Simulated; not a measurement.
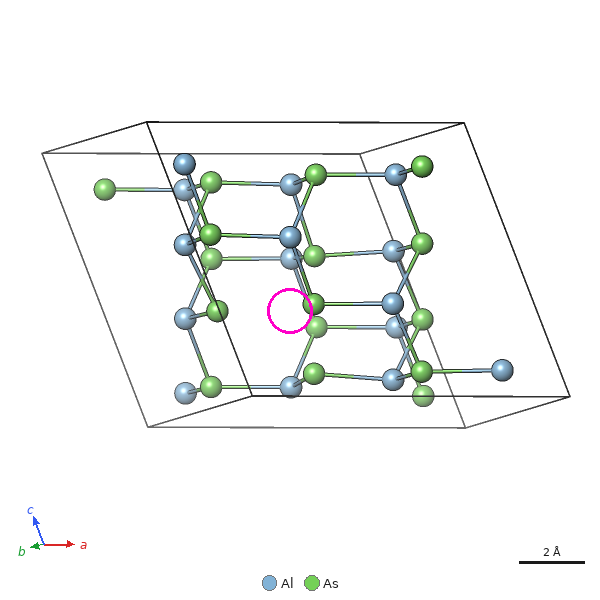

Structure drawing (ball-and-stick), viewed from a general direction. The outline marks the supercell. The host is AlAs, in a cell of 32 sites, and the cell carries a charge of -1. A ring marks the defect's site.

### Spot the defect.

An aluminium vacancy. Around the empty site lie four As at about 2.3 Å.

Computational set-up: DFT PBE, scalar-relativistic, plane waves, PAW, a 420 eV plane-wave basis, a 2×2×2 mesh of k-points, Gaussian smearing of 0.01 eV, collinear spins.

### Does a spin moment come with the defect?

Yes, a net moment of 0.2 μB per cell in this solution, though bands are partly filled on the k-mesh, so it needn't be a moment of the defect.

The atoms were relaxed in the host's cell with DFT PBE, scalar-relativistic, plane waves, PAW.

Run time: a run of the PBE relaxation behind this (31 atoms in its input) took 76 s of wall time on 4 threads of Arm Neoverse N1, with a peak memory of 2.6 GiB. The machine was shared, and the program was a development build.
